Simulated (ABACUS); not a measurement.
## Single-point calculation at one volume of an equation of state, with input and output: CoO (part 1 of 3)

The run: single-point calculation at one volume of an equation of state of CoO (I4/mmm, 2 atoms in the cell). Method and program: Kohn-Sham DFT of a periodic cell, PBE, PseudoDojo NC SR 0.4.1 PBE standard, spin-polarised (ABACUS 3.10.1).

The structure derives from an entry of the Crystallography Open Database. It belongs to a series of runs on one base structure; here: volume scaled by 0.94.

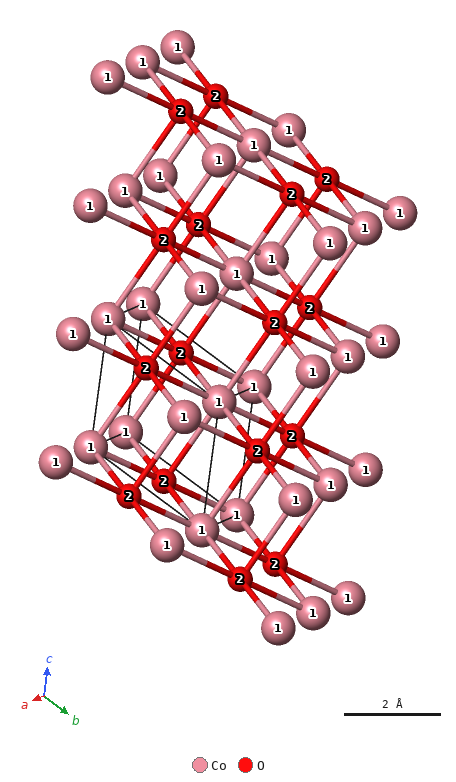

*The input geometry (ball-and-stick view of the cell of the calculation, repeated 2 × 2 × 3, seen slightly off an axis; atoms are numbered from 1 in the order of the input).*

Near neighbours in the crystal (not all of them lie inside the picture): Co has 6 O at 2.06 to 2.09 Å; O has 6 Co at 2.06 to 2.09 Å.

## Input
```
INPUT_PARAMETERS
suffix              CoO
calculation         scf
basis_type          lcao
pseudo_dir          ./
orbital_dir         ./
symmetry            1
dft_functional      pbe
ecutwfc             100
pseudo_rcut         10
nspin               2
nbands              17
ks_solver           genelpa
smearing_method     fd
smearing_sigma      0.00367493
scf_thr             1e-07
scf_nmax            100
mixing_type         broyden
mixing_beta         0.4
cal_force           1
cal_stress          1
out_mul             1
```

## File STRU
```
ATOMIC_SPECIES
Co 58.9332 Co.upf
O 15.9990 O.upf

NUMERICAL_ORBITAL
Co_confined-atom_7au_4s3p3d1f.orb
O_confined-atom_6au_3s3p2d1f.orb

LATTICE_CONSTANT
1.8897261246

LATTICE_VECTORS
-1.4772158519 1.4772158519 2.0642304156
1.4772158519 -1.4772158519 2.0642304156
1.4772158519 1.4772158519 -2.0642304156

ATOMIC_POSITIONS
Direct

Co
0.0
1
0.0000000000 0.0000000000 0.0000000000 1 1 1 mag 2

O
0.0
1
0.5000000000 0.5000000000 0.0000000000 1 1 1 mag 0
```

## File KPT
```
K_POINTS
0
Gamma
12 12 12 0 0 0
```

Launched with:
```bash
OMP_NUM_THREADS=1 mpirun -np 4 abacus > log
```

## What the program printed
```
ABACUS v3.10.1

               Atomic-orbital Based Ab-initio Computation at UStc

 ------------------------------------------------------------------------------------

 READING GENERAL INFORMATION
                           global_out_dir = OUT.CoO/
                           global_in_card = INPUT
                               pseudo_dir = ./
                              orbital_dir = ./
                                    DSIZE = 4
                                    GSIZE = 1

 READING UNITCELL INFORMATION
                                    ntype = 2
                  lattice constant (Bohr) = 1.88973
              lattice constant (Angstrom) = 1

 READING ATOM TYPE 1
                               atom label = Co
                      L=0, number of zeta = 4
                      L=1, number of zeta = 3
                      L=2, number of zeta = 3
                      L=3, number of zeta = 1
             number of atom for this type = 1
               magnetization of element 1 = 2

 READING ATOM TYPE 2
                               atom label = O
                      L=0, number of zeta = 3
                      L=1, number of zeta = 3
                      L=2, number of zeta = 2
                      L=3, number of zeta = 1
             number of atom for this type = 1
               magnetization of element 2 = 0

                        TOTAL ATOM NUMBER = 2
DIRECT COORDINATES
    atom                   x                   y                   z     mag                  vx                  vy                  vz
taud_Co1            0.0000000000        0.0000000000        0.0000000000  2.0000        0.0000000000        0.0000000000        0.0000000000
taud_O1            0.5000000000        0.5000000000        0.0000000000  0.0000        0.0000000000        0.0000000000        0.0000000000

                          Volume (Bohr^3) = 121.591
                             Volume (A^3) = 18.018

 Lattice vectors: (Cartesian coordinate: in unit of a_0)
             -1.47722            +1.47722            +2.06423
             +1.47722            -1.47722            +2.06423
             +1.47722            +1.47722            -2.06423
 Reciprocal vectors: (Cartesian coordinate: in unit of 2 pi/a_0)
                   +0           +0.338475           +0.242221
            +0.338475                  +0           +0.242221
            +0.338475           +0.338475                  +0
 The esolver type has been set to : ksdft_lcao

                PAO radial cut off (Bohr) = 10

 Read in pseudopotential file is Co.upf
                     pseudopotential type = NC
          exchange-correlation functional = PBE
                 nonlocal core correction = 1
                        valence electrons = 17
                                     lmax = 2
                           number of zeta = 4
                     number of projectors = 6
                           L of projector = 0
                           L of projector = 0
                           L of projector = 1
                           L of projector = 1
                           L of projector = 2
                           L of projector = 2
                PAO radial cut off (Bohr) = 10

 Read in pseudopotential file is O.upf
                     pseudopotential type = NC
          exchange-correlation functional = PBE
                 nonlocal core correction = 1
                        valence electrons = 6
                                     lmax = 2
                           number of zeta = 2
                     number of projectors = 5
                           L of projector = 0
                           L of projector = 0
                           L of projector = 1
                           L of projector = 1
                           L of projector = 2
     initial pseudo atomic orbital number = 14
 The readin total magnetization is 2

 SETUP THE ELECTRONS NUMBER
            electron number of element Co = 17
      total electron number of element Co = 17
             electron number of element O = 6
       total electron number of element O = 6
            AUTOSET number of electrons:  = 23
                           occupied bands = 12
                                   NLOCAL = 64
                                   NBANDS = 17
                                   NBANDS = 17
                                   NLOCAL = 64

%%%%%%%%%%%%%%%%%%%%%%%%%%%%%%%%%%%%%%%%%%%%%%%%%%%%%%%%%%%%%%%%%%%%%%%%%%%%%%%%%%%%%%%%%%%%%%%%%%%%%%%%%%
 Warning: the number of valence electrons in pseudopotential > 9 for Co: [Ar] 3d7 4s2
 Pseudopotentials with additional electrons can yield (more) accurate outcomes, but may be less efficient.
 If you're confident that your chosen pseudopotential is appropriate, you can safely ignore this warning.
%%%%%%%%%%%%%%%%%%%%%%%%%%%%%%%%%%%%%%%%%%%%%%%%%%%%%%%%%%%%%%%%%%%%%%%%%%%%%%%%%%%%%%%%%%%%%%%%%%%%%%%%%%

 SETUP THE PLANE WAVE BASIS
 energy cutoff for charge/potential (unit:Ry) = 400
            fft grid for charge/potential = [ 36, 36, 36 ]
                        fft grid division = [ 3, 3, 3 ]
        big fft grid for charge/potential = [ 12, 12, 12 ]
                                     nbxx = 432
                                     nrxx = 11664

 SETUP PLANE WAVES FOR CHARGE/POTENTIAL
                    number of plane waves = 16433
                         number of sticks = 981

 PARALLEL PW FOR CHARGE/POTENTIAL
     PROC   COLUMNS(POT)             PW
        1            245           4108
        2            245           4108
        3            246           4109
        4            245           4108
 --------------- sum -------------------
        4            981          16433
                            number of |g| = 918
                                  max |g| = 36.1734
                                  min |g| = 0.173236

----------- Double Check Mixing Parameters Begin ------------
mixing_type: broyden
mixing_beta: 0.4
mixing_gg0: 1
mixing_gg0_min: 0.1
mixing_beta_mag: 1.6
mixing_gg0_mag: 0
mixing_ndim: 8
----------- Double Check Mixing Parameters End ------------

 LATTICE VECTORS: (CARTESIAN COORDINATE: IN UNIT OF A0)
             -1.47722            +1.47722            +2.06423
             +1.47722            -1.47722            +2.06423
             +1.47722            +1.47722            -2.06423
                       right hand lattice = 1
                                   NORM_A = 2.9369
                                   NORM_B = 2.9369
                                   NORM_C = 2.9369
                           ALPHA (DEGREE) = 119.605
                           BETA  (DEGREE) = 119.605
                           GAMMA (DEGREE) = 90.6861

 The lattice vectors have been changed (STRU_SIMPLE.cif)

(for optimal symmetric configuration:)
                             BRAVAIS TYPE = 6
                     BRAVAIS LATTICE NAME = 06. Tetrogonal I (body-centered)
                                    ibrav = 6
                                    IBRAV = 6
                                  BRAVAIS = BODY CENTERED TETROGONAL CELL
                       LATTICE CONSTANT A = 2.95443
                                C/A RATIO = 1.39738
Original cell was already a primitive cell.
                        ROTATION MATRICES = 16
              PURE POINT GROUP OPERATIONS = 16
                   SPACE GROUP OPERATIONS = 16
                              POINT GROUP = D_4h
               POINT GROUP IN SPACE GROUP = D_4h

 SETUP K-POINTS
                                    nspin = 2
                   Input type of k points = Monkhorst-Pack(Gamma)
                                   nkstot = 1728
                       right hand lattice = 1
(for reciprocal lattice: )
                             BRAVAIS TYPE = 6
                     BRAVAIS LATTICE NAME = 06. Tetrogonal I (body-centered)
                                    ibrav = 6
                       right hand lattice = 1
(for k-lattice: )
                             BRAVAIS TYPE = 6
                     BRAVAIS LATTICE NAME = 06. Tetrogonal I (body-centered)
                                    ibrav = 6
                       right hand lattice = 1
                        ROTATION MATRICES = 16
                               nkstot_ibz = 163
K-POINTS REDUCTION ACCORDING TO SYMMETRY
     IBZ    DIRECT_X    DIRECT_Y    DIRECT_Z  WEIGHT  ibz2bz
       1  0.00000000  0.00000000  0.00000000  0.0006       0
       2 -0.08333333  0.00000000  0.08333333  0.0046       1
       3 -0.16666667  0.00000000  0.16666667  0.0046       2
       4 -0.25000000  0.00000000  0.25000000  0.0046       3
       5 -0.33333333  0.00000000  0.33333333  0.0046       4
       6 -0.41666667  0.00000000  0.41666667  0.0046       5
       7  0.50000000  0.00000000  0.50000000  0.0023       6
       8  0.08333333  0.08333333 -0.16666667  0.0046      13
       9 -0.08333333 -0.16666667  0.25000000  0.0093      14
      10 -0.08333333 -0.25000000  0.33333333  0.0093      15
      11 -0.08333333 -0.33333333  0.41666667  0.0093      16
      12  0.41666667  0.08333333  0.50000000  0.0093      17
      13  0.50000000  0.08333333  0.41666667  0.0093      18
      14 -0.08333333  0.41666667 -0.33333333  0.0093      19
      15 -0.08333333  0.33333333 -0.25000000  0.0093      20
      16 -0.08333333  0.25000000 -0.16666667  0.0093      21
      17 -0.16666667  0.08333333  0.08333333  0.0093      22
      18 -0.08333333  0.08333333  0.00000000  0.0023      23
      19 -0.16666667 -0.16666667  0.33333333  0.0046      26
      20 -0.16666667 -0.25000000  0.41666667  0.0093      27
      21  0.33333333  0.16666667  0.50000000  0.0093      28
      22  0.41666667  0.16666667  0.41666667  0.0093      29
      23  0.50000000  0.16666667  0.33333333  0.0093      30
      24 -0.16666667  0.41666667 -0.25000000  0.0093      31
      25 -0.33333333  0.16666667  0.16666667  0.0093      32
      26 -0.16666667  0.25000000 -0.08333333  0.0093      33
      27 -0.16666667  0.16666667  0.00000000  0.0023      34
      28  0.25000000  0.25000000  0.50000000  0.0046      39
      29  0.33333333  0.25000000  0.41666667  0.0093      40
      30  0.41666667  0.25000000  0.33333333  0.0093      41
[... 133 further k points ...]

                               nkstot now = 163
[... K-POINTS DIRECT COORDINATES: 163 rows ...]

           k-point number in this process = 163
       minimum distributed K point number = 163
[... stars of the k points ...]
                             nks(nspin=2) = 326
                          nkstot(nspin=2) = 326

[... K-POINTS CARTESIAN COORDINATES: 326 rows ...]

[... K-POINTS DIRECT COORDINATES: 326 rows ...]

 SETUP PLANE WAVES FOR WAVE FUNCTIONS
     energy cutoff for wavefunc (unit:Ry) = 100
              fft grid for wave functions = [ 36, 36, 36 ]
                    number of plane waves = 3375
                         number of sticks = 341

 PARALLEL PW FOR WAVE FUNCTIONS
     PROC   COLUMNS(POT)             PW
        1             85            843
        2             85            843
        3             85            845
        4             86            844
 --------------- sum -------------------
        4            341           3375

 SET NONLOCAL PSEUDOPOTENTIAL PROJECTORS
 SET NONLOCAL PSEUDOPOTENTIAL PROJECTORS
 max number of nonlocal projetors among all species is 6

 -------------------------------------------
 SELF-CONSISTENT
 -------------------------------------------

 SETUP SEARCHING RADIUS FOR PROGRAM TO SEARCH ADJACENT ATOMS
                  longest orb rcut (Bohr) = 7
   longest nonlocal projector rcut (Bohr) = 1.7
                     search radius (Bohr) = 17.4
              searching radius is (Bohr)) = 17.4
         searching radius unit is (Bohr)) = 1.89
                         PeriodicBoundary = 1
                        Radius(unit:lat0) = 9.21
                                   glayer = [ 5, 5, 6 ]
                             glayer_minus = [ 4, 4, 5 ]

Find the coordinate range of the input atom(unit:lat0).
                                  min_tau = [ -19.2, -19.2, -26.8 ]
                                  max_tau = [ 19.2, 19.2, 28.9 ]
                                BoxNumber = [ 9, 9, 11 ]

 SETUP EXTENDED REAL SPACE GRID FOR GRID INTEGRATION
                          real space grid = [ 36, 36, 36 ]
                 big cell numbers in grid = [ 12, 12, 12 ]
             meshcell numbers in big cell = [ 3, 3, 3 ]
                        extended fft grid = [ 19, 19, 22 ]
                dimension of extened grid = [ 51, 51, 57 ]
                            UnitCellTotal = 125
              Atom number in sub-FFT-grid = 2
    Local orbitals number in sub-FFT-grid = 64
                                ParaV.nnr = 88848
                                 init_chg = atomic

 LCAO ALGORITHM --------------- ION=   1  ELEC=   1--------------------------------
          total magnetism (Bohr mag/cell) = 2.40788
       absolute magnetism (Bohr mag/cell) = 2.40789
                        nelec for spin up = 12.7039
                      nelec for spin down = 10.2961

 Density error is 0.082389143248
----------------------------------------------------------
     Energy           Rydberg                 eV
----------------------------------------------------------
 E_KohnSham     -339.0173826910      -4612.5681256439
 E_Harris       -338.2340706805      -4601.9106189901
 E_Fermi        1.1070253233         15.0618522266
----------------------------------------------------------

 LCAO ALGORITHM --------------- ION=   1  ELEC=   2--------------------------------
          total magnetism (Bohr mag/cell) = 2.66378
       absolute magnetism (Bohr mag/cell) = 2.68207
                        nelec for spin up = 12.8319
                      nelec for spin down = 10.1681

 Density error is 0.0347738992744
----------------------------------------------------------
     Energy           Rydberg                 eV
----------------------------------------------------------
 E_KohnSham     -339.0568881081      -4613.1056244187
 E_Harris       -337.4949339620      -4591.8541480173
 E_Fermi        1.1191443396         15.2267399028
----------------------------------------------------------

 LCAO ALGORITHM --------------- ION=   1  ELEC=   3--------------------------------
          total magnetism (Bohr mag/cell) = 2.76646
       absolute magnetism (Bohr mag/cell) = 2.78137
                        nelec for spin up = 12.8832
                      nelec for spin down = 10.1168

 Density error is 0.0202005423755
----------------------------------------------------------
     Energy           Rydberg                 eV
----------------------------------------------------------
 E_KohnSham     -339.0585264211      -4613.1279148105
 E_Harris       -339.0397296728      -4612.8721719292
 E_Fermi        1.1419127760         15.5365203732
----------------------------------------------------------

 LCAO ALGORITHM --------------- ION=   1  ELEC=   4--------------------------------
          total magnetism (Bohr mag/cell) = 2.9017
       absolute magnetism (Bohr mag/cell) = 2.91926
                        nelec for spin up = 12.9508
                      nelec for spin down = 10.0492

 Density error is 0.00618510743822
----------------------------------------------------------
     Energy           Rydberg                 eV
----------------------------------------------------------
 E_KohnSham     -339.0591123087      -4613.1358862202
 E_Harris       -339.2610896680      -4615.8839291742
 E_Fermi        1.1524862231         15.6803795008
----------------------------------------------------------

 LCAO ALGORITHM --------------- ION=   1  ELEC=   5--------------------------------
          total magnetism (Bohr mag/cell) = 2.87217
       absolute magnetism (Bohr mag/cell) = 2.89239
                        nelec for spin up = 12.9361
                      nelec for spin down = 10.0639

 Density error is 0.00468024431468
----------------------------------------------------------
     Energy           Rydberg                 eV
----------------------------------------------------------
 E_KohnSham     -339.0593048601      -4613.1385060163
 E_Harris       -338.8539774025      -4610.3448826372
 E_Fermi        1.1470593944         15.6065437086
----------------------------------------------------------

 LCAO ALGORITHM --------------- ION=   1  ELEC=   6--------------------------------
          total magnetism (Bohr mag/cell) = 2.86981
       absolute magnetism (Bohr mag/cell) = 2.88983
                        nelec for spin up = 12.9349
                      nelec for spin down = 10.0651

 Density error is 0.00288441300488
----------------------------------------------------------
     Energy           Rydberg                 eV
```
